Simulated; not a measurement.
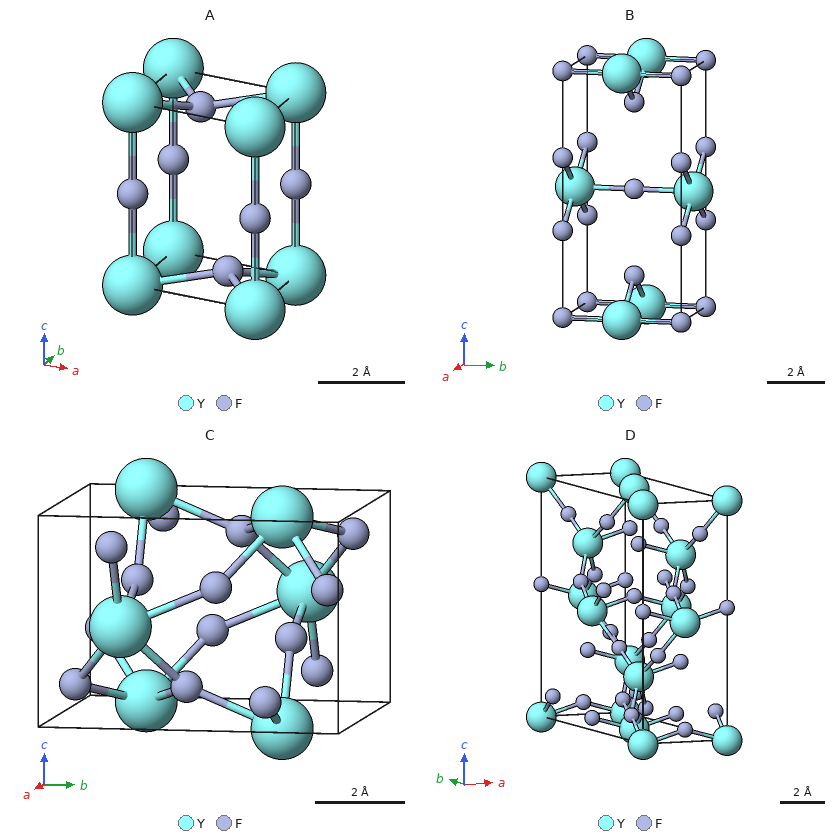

Four structures of YF3, each relaxed to rest (conventional cells in solid outline, small ones repeated, each panel with its own scale). Method: DFT PBE, scalar-relativistic, plane waves, PAW, without spin polarisation.

**Give the type and space group of each panel.**

A: 4 atoms a cell on a primitive hexagonal lattice, P-3m1; B: 8 atoms a cell on a body-centred orthorhombic lattice, Immm; C: 16 atoms a cell on a primitive orthorhombic lattice, Pnma; D: 32 atoms a cell on a face-centred orthorhombic lattice, Fdd2.

**Which of these is lowest in energy, and how far above it do the others lie?**

C, then A (+23 meV/atom), D (+57 meV/atom) and B (+94 meV/atom), energies at zero smearing.

**Collect the results in a table.**

| panel | structure | E − E(lowest) (meV/atom) | volume (Å³/atom) | gap (eV) |
| --- | --- | --- | --- | --- |
| C | Pnma | 0 | 12.9 | 7.62 |
| A | P-3m1 | 23 | 15.0 | 7.65 |
| D | Fdd2 | 57 | 18.0 | 6.85 |
| B | Immm | 94 | 17.3 | 7.07 |

Some of these may be structure types tried for this composition rather than known phases, and the most stable form need not be among them. Gaps are taken on the k-mesh, the band path or extra points of each run.

Cost: 4 timed runs behind this (PBE cell relaxation; inputs of 4 to 16 atoms) took 6 s to 5.4 min of wall time each, on 1 to 4 threads of various Arm Neoverse and Intel Xeon processors. Launch command of the longest: `dft run input.yaml --threads 1 --pin off --max-ram 2560MiB --backend cpu --events-out ev --progress --plain --runs-dir out`. The hosts were shared, and the program was a development build.
